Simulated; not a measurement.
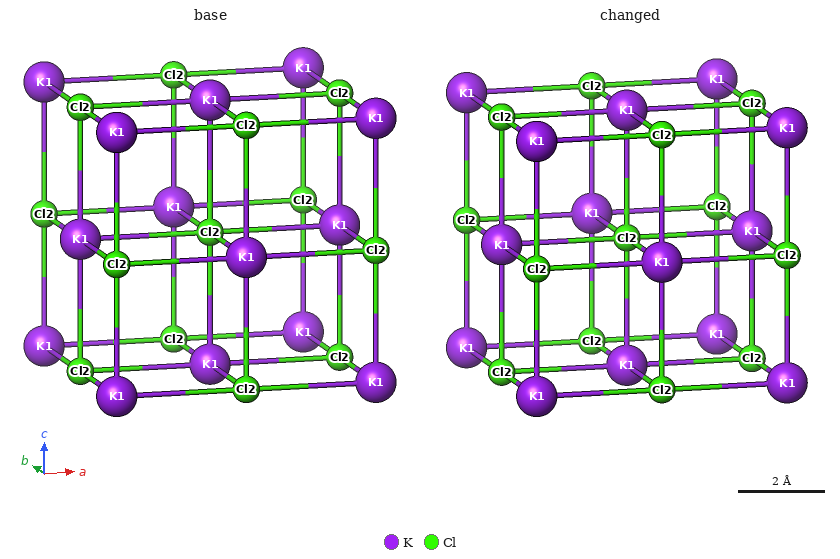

Left: a symmetric starting cell of KCl. Right: the same structure after one change, at the same scale. A ball-and-stick model of the conventional cell (4 times the calculation's cell), seen slightly off an axis. Lengths and directions refer to the drawn axes.

All numbers below come from an electronic-structure code, DFT PBE, scalar-relativistic, plane waves, PAW. Set-up: plane-wave cutoff 420 eV; k-point mesh 6 × 6 × 6; occupations gaussian; smearing width 0.02 eV; no spin polarisation.

> What distinguishes the right structure from the left one?

All lengths are scaled by −3.4 % (volume −9.8 %), the atoms keeping their fractional coordinates. No relaxation follows. The starting cell wasn't computed here and needn't be at equilibrium, so pressure and forces aren't due to the change alone.

> How do the computed properties respond?

The pressure is 3.1 GPa (not all of it need come from the change, since the unchanged cell can be under pressure at this level too). All forces vanish by symmetry. Among the bonded contacts that change: Cl–K 3.156 → 3.049 Å. The space group stays Fm-3m (No. 225).

Time and hardware: the PBE single point behind this (2 atoms in its input) took 0.65 s (wall time) on one thread (processor not recorded). The program was a development build.
